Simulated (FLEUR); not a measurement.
# Energy of InRh along an even scaling of the cell

System: InRh (Pm-3m, 2 atoms in the cell).
Method: Kohn-Sham DFT of a periodic cell, LDA, all-electron, no spin polarisation (FLEUR MaX-R8.1 (later development tree)).

The 5 runs differ only in the geometry, by an even scaling of the cell at fixed fractional positions. The structure derives from an entry of the Crystallography Open Database.

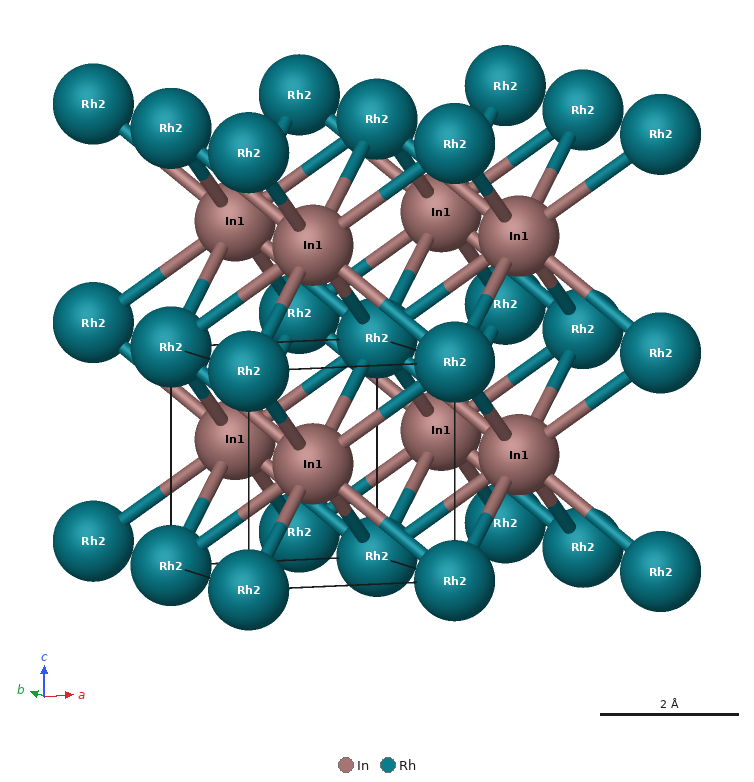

Figure 1. The structure of run 3 (ball-and-stick view of the cell of the calculation, repeated 2 × 2 × 2, seen slightly off an axis; atoms are numbered from 1 in the order of the input). An atom can appear more than once, as a periodic image.

**Input of run 3**
```
<?xml version="1.0" encoding="UTF-8" standalone="no"?>
<fleurInput fleurInputVersion="0.39">
   <comment>
      InRh                                                                                                
   </comment>
   <calculationSetup>
      <cutoffs Kmax="4.39" Gmax="13.6" GmaxXC="13.6" numbands="0"/>
      <scfLoop itmax="60" minDistance="0.00001" maxIterBroyd="15" imix="Anderson" alpha="0.05" precondParam="0.0" spinf="2.0" sdNocoIR="T"/>
      <coreElectrons ctail="T" frcor="F" kcrel="0" coretail_lmax="0"/>
      <xcFunctional name="vwn" relativisticCorrections="F"/>
      <magnetism jspins="1"/>
      <soc l_soc="F" theta="0.0" phi="0.0" spav="F"/>
      <expertModes spex="0" secvar="F"/>
      <geometryOptimization l_f="F" forcealpha="1.0" forcemix="BFGS" epsdisp="0.00001" epsforce="0.00001"/>
      <ldaU l_linMix="F" mixParam="0.05" spinf="1.0"/>
   </calculationSetup>
   <cell>
      <bzIntegration valenceElectrons="38.0" mode="hist" fermiSmearingEnergy="0.00183747">
         <kPointListSelection listName="default-1"/>
         <!-- k-points included here -->
         <xi:include xmlns:xi="http://www.w3.org/2001/XInclude" href="kpts.xml"> </xi:include>
      </bzIntegration>
      <!-- symmetry operations included here -->
      <xi:include xmlns:xi="http://www.w3.org/2001/XInclude" href="sym.xml"> </xi:include>
      <bulkLattice scale="1.0000000000">
         <bravaisMatrix>
            <row-1>    6.0395646942215997     0.0000000000000000     0.0000000000000000</row-1>
            <row-2>    0.0000000000000000     6.0395646942215997     0.0000000000000000</row-2>
            <row-3>    0.0000000000000000     0.0000000000000000     6.0395646942215997</row-3>
         </bravaisMatrix>
      </bulkLattice>
   </cell>
   <atomSpecies>
      <species name="Indium (In)" element="In" atomicNumber="49">
         <mtSphere radius="2.23" gridPoints="757" logIncrement="0.017"/>
         <atomicCutoffs lmax="9" lnonsphr="9"/>
         <electronConfig flipSpins="F">
            <coreConfig>(1s1/2) (2s1/2) (2p1/2) (2p3/2) (3s1/2) (3p1/2) (3p3/2) (3d3/2) (3d5/2)</coreConfig>
            <valenceConfig>(4s1/2) (4p1/2) (4p3/2) (5s1/2) (4d3/2) (4d5/2) (5p1/2) (5p3/2)</valenceConfig>
            <stateOccupation state="(5p1/2)" spinUp="0.166667" spinDown="0.166667"/>
            <stateOccupation state="(5p3/2)" spinUp="0.333333" spinDown="0.333333"/>
         </electronConfig>
         <energyParameters s="5" p="5" d="4" f="4"/>
         <lo type="SCLO" l="0" n="4" eDeriv="0"/>
         <lo type="SCLO" l="1" n="4" eDeriv="0"/>
         <lo type="SCLO" l="1" n="4" eDeriv="1"/>
         <lo type="SCLO" l="2" n="4" eDeriv="2"/>
         <lo type="SCLO" l="3" n="4" eDeriv="2"/>
      </species>
      <species name="Rhodium (Rh)" element="Rh" atomicNumber="45">
         <mtSphere radius="2.47" gridPoints="843" logIncrement="0.015"/>
         <atomicCutoffs lmax="10" lnonsphr="10"/>
         <electronConfig flipSpins="F">
            <coreConfig>(1s1/2) (2s1/2) (2p1/2) (2p3/2) (3s1/2) (3p1/2) (3p3/2) (3d3/2) (3d5/2)</coreConfig>
            <valenceConfig>(4s1/2) (4p1/2) (4p3/2) (5s1/2) (4d3/2) (4d5/2)</valenceConfig>
            <stateOccupation state="(5s1/2)" spinUp="0.500000" spinDown="0.500000"/>
            <stateOccupation state="(4d3/2)" spinUp="1.600000" spinDown="1.600000"/>
            <stateOccupation state="(4d5/2)" spinUp="2.400000" spinDown="2.400000"/>
         </electronConfig>
         <energyParameters s="5" p="5" d="4" f="4"/>
         <lo type="SCLO" l="0" n="4" eDeriv="0"/>
         <lo type="SCLO" l="1" n="4" eDeriv="0"/>
         <lo type="SCLO" l="1" n="4" eDeriv="1"/>
         <lo type="SCLO" l="2" n="4" eDeriv="2"/>
         <lo type="SCLO" l="3" n="4" eDeriv="2"/>
      </species>
   </atomSpecies>
   <atomGroups>
      <atomGroup species="Indium (In)">
         <relPos label="                   1">1.000/2.000 1.000/2.000 1.000/2.000</relPos>
         <force calculate="T" relaxXYZ="TTT"/>
      </atomGroup>
      <atomGroup species="Rhodium (Rh)">
         <relPos label="                   2">.0000000000 .0000000000 .0000000000</relPos>
         <force calculate="T" relaxXYZ="TTT"/>
      </atomGroup>
   </atomGroups>
   <output dos="F" band="F" slice="F">
      <checks vchk="F" cdinf="F"/>
      <bandDOS minEnergy="-.5*Htr" maxEnergy="0.5*Htr" sigma="0.015" storeEVData="T"/>
      <vacuumDOS vacdos="F" integ="F" star="F" nstars="0" locx1="0.0" locy1="0.0" locx2="0.0" locy2="0.0" nstm="0" tworkf="0.0"/>
      <unfoldingBand unfoldBand="F" supercellX="1" supercellY="1" supercellZ="1"/>
      <plotting iplot="0" polar="F">
         <plot TwoD="T" vec1="  1.0  0.0  0.0" vec2="  0.0  1.0  0.0" vec3="  0.0  0.0  1.0" zero="  0.0  0.0  0.0" file="plot"/>
      </plotting>
      <chargeDensitySlicing numkpt="0" minEigenval="0.0" maxEigenval="0.0" nnne="0" pallst="F"/>
      <specialOutput eonly="F"/>
      <moessbauerParams electricFieldGradient="T" isomerShift="T" coreHyperfine="T" valenceHyperfine="T"/>
      <magneticCircularDichroism mcd="F" energyLo="-10.0" energyUp="0.0"/>
   </output>
  <!-- We include the file relax.xml here to enable relaxations (see documentation) -->
  <xi:include xmlns:xi="http://www.w3.org/2001/XInclude" href="relax.xml"> <xi:fallback/> </xi:include>
</fleurInput>
```

Command:
```bash
inpgen -f crystal.txt -profile fastHighL; fleur_MPI
```

Lattice vectors (Å) and fractional positions of run 3:
```
   3.196000    0.000000    0.000000
   0.000000    3.196000    0.000000
   0.000000    0.000000    3.196000
In  0.500000  0.500000  0.500000
Rh  0.000000  0.000000  0.000000
```

Run 2 has the same physical settings and fractional positions; its lattice vectors (Å) are:
```
   3.152806    0.000000    0.000000
   0.000000    3.152806    0.000000
   0.000000    0.000000    3.152806
```

**Results, with one run withheld**

```csv
run,volume per atom (Å³),"free energy per atom, from the lowest run given (meV)"
1,15.343,0.00
2,15.670,?
3,16.323,3.02
4,16.976,39.07
5,17.302,65.04
```

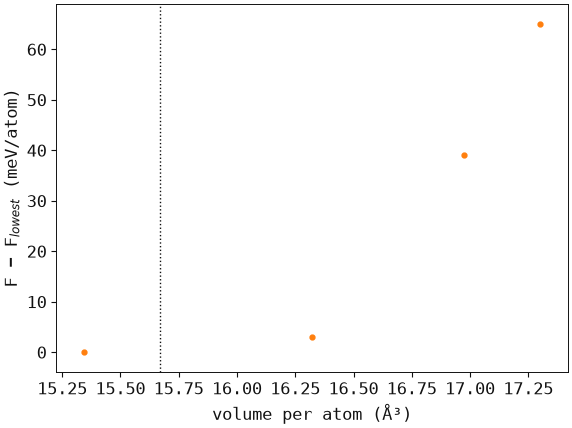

Figure 2. Free energy per atom of the runs given; the dotted line marks run 2.

Fit the runs given and predict run 2.

A quadratic polynomial in V^(−2/3) (the Birch–Murnaghan form), fitted to the 4 runs given, misses them by at most 0.10 meV per atom. With x = V^(−2/3) − 0.15456 Å⁻², it reads F = 8.4917 − 7085.5 x + 8.0273e+05 x² (meV per atom). At run 2 it gives −6.73 meV per atom, and the run itself gives −7.19. The fit has its minimum at 15.777 Å³ per atom, where V d²F/dV² gives 183 GPa: the bulk modulus at this level, since symmetry fixes the shape and the positions.

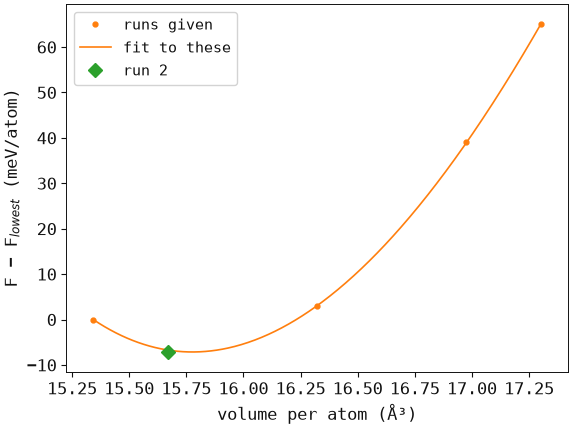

Figure 3. The fit and the withheld run.

**Output (run 2)**
```
Welcome to FLEUR        (www.flapw.de)
      MaX-Release 8.1          (www.max-centre.eu)

 ========== k-point set info ==========
 Selected k-point list: default-1
 k-point list type: mesh
 8 x 8 x 8
 Number of k points: 35

 ------------Calculation Setup---------------------------
 Number of MPI-tasks      :            1
 Number of PE/node        :            1
 Number of OMP-threads    :            1
 Most efficient MPI parallelization for:
           1           5           7          35
 Additional eigenvalue parallelization possible
 Number of basis functions:          390
 Approximate size of matrices (H+S) per k-point:         0.002 GB
 --------------------------------------------------------

 Iteration:     1   Distance:       8.50494739 me/bohr^3

 Iteration:     2   Distance:       7.64788058 me/bohr^3

 Iteration:     3   Distance:       3.65359004 me/bohr^3

 Iteration:     4   Distance:       2.03612974 me/bohr^3

 Iteration:     5   Distance:       1.41976730 me/bohr^3

 Iteration:     6   Distance:       0.35895180 me/bohr^3

 Iteration:     7   Distance:       0.25635681 me/bohr^3

 Iteration:     8   Distance:       0.07455409 me/bohr^3

 Iteration:     9   Distance:       0.01403835 me/bohr^3

 Iteration:    10   Distance:       0.01275547 me/bohr^3

 Iteration:    11   Distance:       0.00170984 me/bohr^3

 Iteration:    12   Distance:       0.00137365 me/bohr^3

 Iteration:    13   Distance:       0.00020104 me/bohr^3

 Iteration:    14   Distance:       0.00001575 me/bohr^3

 Iteration:    15   Distance:       0.00000698 me/bohr^3

 ********************************************************************
 Run finished successfully
 Stop message:
   all done
 ********************************************************************
```

Time and hardware: 5 timed runs behind this (LDA equation of state; inputs of 2 atoms) took 39 to 77 s of wall time each (median 54 s), on one thread of AMD EPYC 7R43 (Zen 3). The hosts were shared, so the times are rough.
